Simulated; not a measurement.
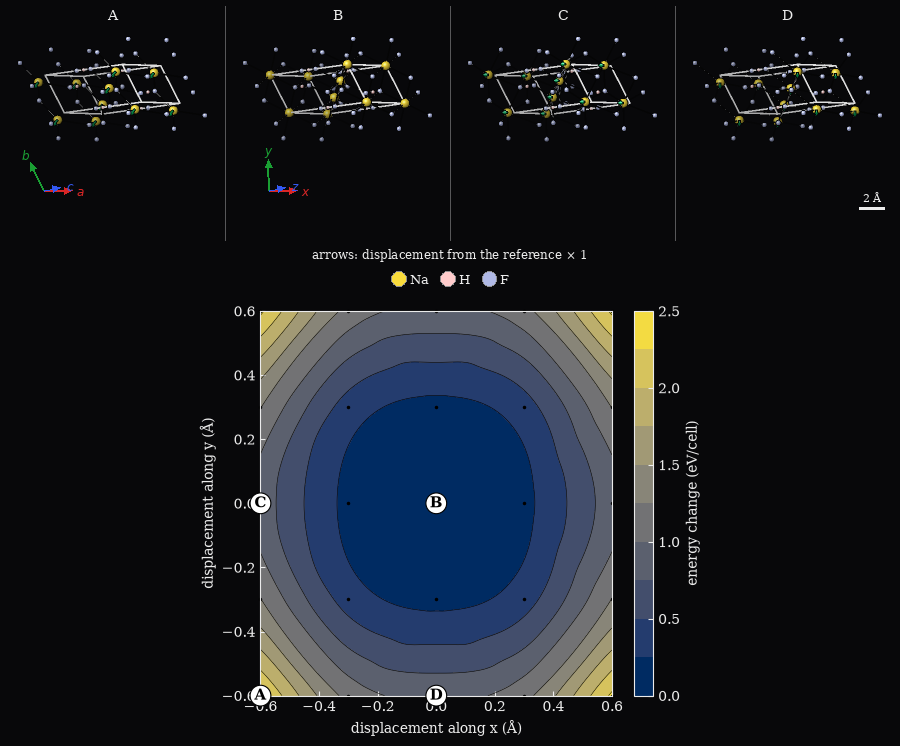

Energy scan for solid NaHF2 (R-3m), in which the Na atom (one in each cell of 4 atoms) is moved over the plane of the Cartesian directions x and y, all else fixed. The map is interpolated between the computed points (dots). The lettered frames are marked on it. The picture is a ball-and-stick view of the conventional cell (3 times the calculation's cell), seen nearly along the normal of the scanned plane, with a slight tilt. Green arrows: displacements from the reference. Lengths and directions refer to the drawn axes.

The calculation used DFT r2SCAN, scalar-relativistic, plane waves, PAW. Set-up: plane-wave cutoff 500 eV; k-point mesh 12 × 12 × 12; occupations gaussian; smearing width 0.05 eV; no spin polarisation. Energies (free energies at the smearing named) are counted from the cell as listed in its source, which wasn't relaxed.

What does the map show?

In pairs of (displacement along x (Å); displacement along y (Å)): the lowest computed point lies at (0.00, 0.00) (0.00 eV/cell), the highest at (−0.60, −0.60), (0.60, 0.60), (−0.60, 0.60), (0.60, −0.60) (2.30 eV/cell).  Over the ranges scanned the energy rises by about as much along both axes. The frames lie at A (−0.60, −0.60): 2.30 eV/cell, B (0.00, 0.00): 0.00 eV/cell, C (−0.60, 0.00): 0.89 eV/cell, D (0.00, −0.60): 0.94 eV/cell.

Time and hardware: 9 of the runs behind this (r2SCAN single point; inputs of 4 atoms) took 19 s to 2.6 min of wall time each (median 82 s), on one thread of Arm Neoverse V1. Launch command: `dft run input.yaml --threads 1 --pin off --max-ram 2560MiB --backend cpu --events-out ev --progress --plain --runs-dir out`. The hosts were shared with other jobs. The program was a development build.
